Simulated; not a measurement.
**Energy of SnPbTeSe along an even scaling of the cell**

System: SnPbTeSe (P4/mmm, 4 atoms in the cell).
Method: Kohn-Sham DFT of a periodic cell, PBE, built-in PAW, no spin polarisation.

The 6 runs differ only in the geometry, by an even scaling of the cell at fixed fractional positions. The structure derives from a Materials Project entry.

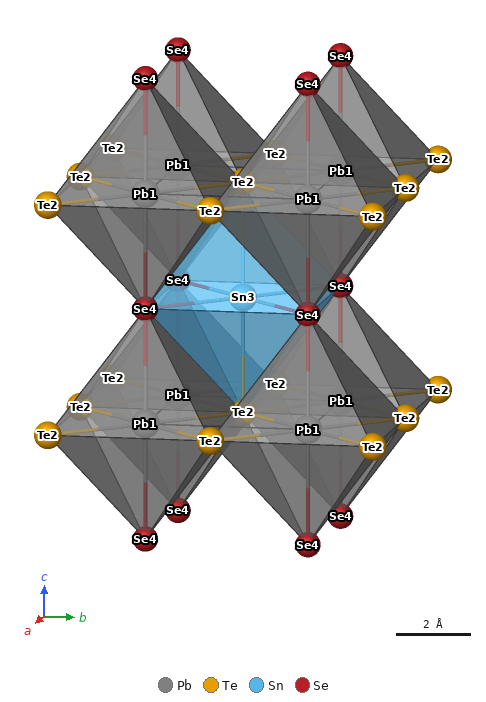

Figure 1. The structure of run 4 (polyhedral view of the cell of the calculation, seen slightly off an axis; polyhedra are completed across the faces of the cell; atoms are numbered from 1 in the order of the input).

### Input of run 4
```yaml
crystal:
  lattice:
    - [4.489664, 0.0, 0.0]
    - [0.0, 4.489664, 0.0]
    - [0.0, 0.0, 6.334665]
  atoms:
    - { symbol: Pb, position: [0.0, 0.0, 0.0] }
    - { symbol: Te, position: [0.5, 0.5, 0.0] }
    - { symbol: Sn, position: [0.5, 0.5, 0.5] }
    - { symbol: Se, position: [0.0, 0.0, 0.5] }
hamiltonian:
  xc: pbe
  pseudopotentials: { kind: paw }
kpoints:
  mp_grid: { grid: [6, 6, 4] }
scf:
  occupations: { method: fermi_dirac, width: 0.05 }
output:
  forces: true
  stress: true
  eigenvalues: true
```

Command:
```bash
dft run input.yaml --threads 2 --pin off --max-ram 5120MiB --backend cpu --events-out ev --progress --plain --runs-dir out
```

Lattice vectors (Å) and fractional positions of run 4:
```
   4.489664    0.000000    0.000000
   0.000000    4.489664    0.000000
   0.000000    0.000000    6.334665
Pb  0.000000  0.000000  0.000000
Te  0.500000  0.500000  0.000000
Sn  0.500000  0.500000  0.500000
Se  0.000000  0.000000  0.500000
```

Run 3 differs from it as follows:
```diff
-    - [4.489664, 0.0, 0.0]
-    - [0.0, 4.489664, 0.0]
-    - [0.0, 0.0, 6.334665]
+    - [4.4595311189, 0.0, 0.0]
+    - [0.0, 4.4595311189, 0.0]
+    - [0.0, 0.0, 6.2921491888]
```

### Results, with one run withheld

| run | volume per atom (Å³) | free energy per atom, from the lowest run given (meV) | pressure (GPa) | gap on the mesh (eV) |
| --- | --- | --- | --- | --- |
| 1 | 30.007 | 14.26 | 2.76 | 0.51 |
| 2 | 30.645 | 5.51 | 1.66 | 0.49 |
| 3 | 31.284 | ? | ? | ? |
| 4 | 31.922 | 0.00 | −0.21 | 0.36 |
| 5 | 32.561 | 2.42 | −0.99 | 0.29 |
| 6 | 33.837 | 15.85 | −2.32 | 0.15 |

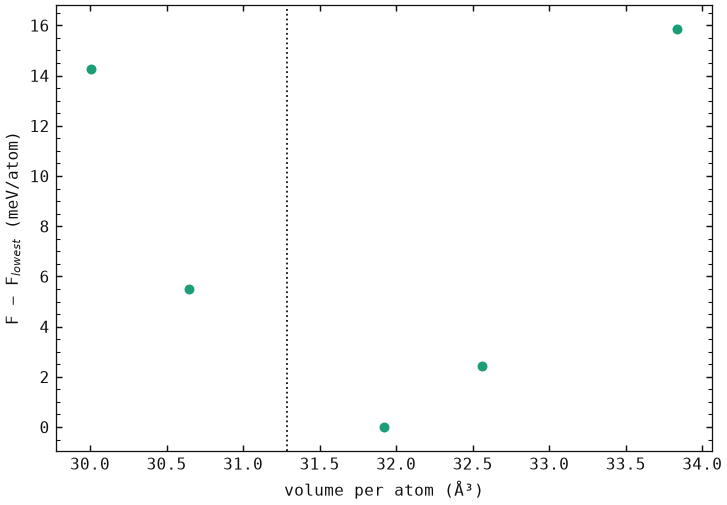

Figure 2. Free energy per atom of the runs given; the dotted line marks run 3.

Estimate the energy of run 3 from the others.

A cubic polynomial in V^(−2/3) (the Birch–Murnaghan form), fitted to the 5 runs given, misses them by under 0.01 meV per atom. With x = V^(−2/3) − 0.09974 Å⁻², it reads F = −0.099801 + 78.723 x + 9.5475e+05 x² + 2.501e+06 x³ (meV per atom). At run 3 it gives 0.90 meV per atom, and the run itself gives 0.90. The slope of the fit gives a pressure −dF/dV of 0.67 GPa there, and the run prints 0.67 GPa. The fit has its minimum at 31.766 Å³ per atom, where V d²F/dV² gives 42.5 GPa. Cell shape and fractional positions are held, so this is the stiffness under even scaling; the relaxed bulk modulus wasn't computed. The gap on the mesh goes, without turning, from 0.51 eV in run 1 to 0.15 eV in run 6; run 3 has 0.44 eV. These are gaps of this functional on this mesh, which can miss the band edges; they aren't the measured gap.

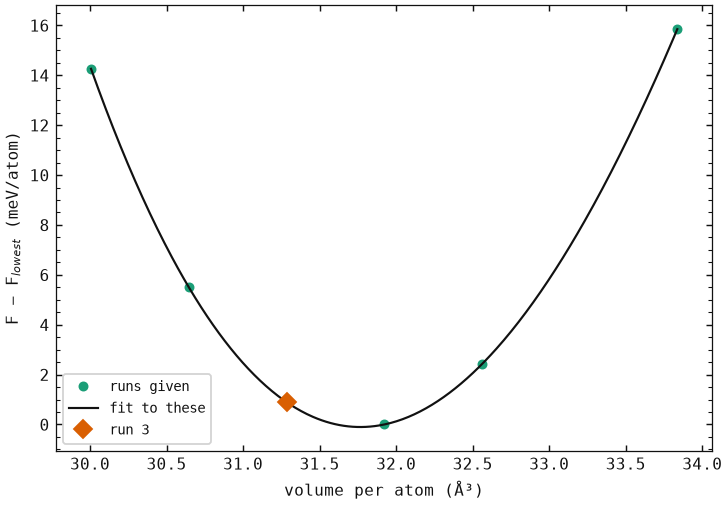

Figure 3. The fit and the withheld run.

### Output, shortened to warnings, some set-up lines, iterations and results (run 3)
```
Basis set: ecut = 420 eV, 2477 PW (Γ), exchange–correlation on 60×60×90 points (8 copies of the dense FFT grid, shifted against one another)
Symmetry: 16 space group operations
k-points: 30 of 144
Initial density: superposition of atomic densities (neutral atoms: chi_scale 0, normalization atom), corrected by the library's trained network
[...]
SCF iter   1: F=—  HF=-30381.163069 eV  |F-HF|=—  |Δ(HF+E_count)|=         —  Δρ=8.40e-4  dr2=2.66e-3  ethr=1.77e-3  ⟨swp⟩=8.9  Hψ=4810  notcnv=0
SCF iter   2: F=—  HF=-30381.160165 eV  |F-HF|=—  |Δ(HF+E_count)|=   2.90e-3  Δρ=4.40e-4  dr2=4.07e-4  ethr=4.43e-6  ⟨swp⟩=2.1  Hψ=2089  notcnv=0  defer=1
SCF iter   3: F=—  HF=-30381.160140 eV  |F-HF|=—  |Δ(HF+E_count)|=   2.48e-5  Δρ=1.72e-4  dr2=5.02e-5  ethr=6.79e-7  ⟨swp⟩=2.0  Hψ=1648  notcnv=0  defer=1
SCF iter   4: F=—  HF=-30381.160099 eV  |F-HF|=—  |Δ(HF+E_count)|=   4.07e-5  Δρ=6.09e-5  dr2=5.20e-6  ethr=8.37e-8  ⟨swp⟩=2.6  Hψ=1715  notcnv=0  defer=1
SCF iter   5: F=—  HF=-30381.160103 eV  |F-HF|=—  |Δ(HF+E_count)|=   3.83e-6  Δρ=2.04e-5  dr2=6.47e-7  ethr=8.67e-9  ⟨swp⟩=2.0  Hψ=1953  notcnv=0  defer=1
SCF iter   6: F=-30381.160103 eV  HF=-30381.160103 eV  |F-HF|=2.34e-8  |Δ(HF+E_count)|=   1.04e-7  Δρ=6.25e-6  dr2=5.75e-8  ethr=1.67e-10  ⟨swp⟩=8.4  Hψ=5234  notcnv=0
SCF 1 converged in 6 iterations: F = -30381.160103 eV  dr2 = 5.75e-8
SCF converged after 6 iterations
Free energy (F): -30381.160103 eV
Harris-Foulkes:  -30381.160103 eV  (|F-HF|=2.34e-8)
Internal energy: -30381.159874 eV  (E = F + TS)
E sigma→0 (E₀):  -30381.159988 eV
Entropy (-TS):   -0.000229 eV (-0.057 meV/atom)
Fermi energy:    8.749938 eV
--- Per-component energies (eV) ---
  E_band       = -812.291055
  E_kinetic    = 770.312083
  E_local      = -5817.810218  (includes V_loc(G=0)·N_el)
  E_nonlocal   = -588.690443
  E_hartree    = 3048.881978
  E_xc         = -832.523790
  E_vxc        = -431.076254  (∫ρ·V_xc dr)
  E_paw        = -21110.512039  (= ΣΔE_a)
  E_vpaw       = -842.798158  (= ΣTr[D̂ρ^β])
  E_aug_tail   = -0.000656  (compensation charges beyond the density's cutoff)
  E_ewald      = -5850.816790
  E_smearing   = -0.000229  (= −TS)
  E_closure    = -0.000000  (closes the sum)
  Σ components = -30381.160103   (vs F -30381.160103, Δ=0.00e0)
--- Forces (eV/Å), atoms counted from 1 ---
  atom   1  Pb     0.00000000    -0.00000000     0.00000000
  atom   2  Te     0.00000000     0.00000000     0.00000000
  atom   3  Sn     0.00000000    -0.00000000     0.00000000
  atom   4  Se     0.00000000     0.00000000     0.00000000
  max |Σ_I F_I| component: 1.04e-29 eV/Å
--- Stress (GPa, compression-positive) ---
        0.650259       0.000000       0.000000
        0.000000       0.650259       0.000000
        0.000000       0.000000       0.721190
  P = ⅓ Tr σ = 0.6739 GPa (6.739 kbar)
```

Notes: Spin–orbit coupling is left out, which matters for Pb.

Timing: 6 timed runs behind this (PBE single point; inputs of 4 atoms) needed 2.8 to 3.2 s of wall time each (median 2.8 s), on 2 threads of AMD EPYC 7B13 (Zen 3). The hosts were shared, so the times are rough. The program was a development build.
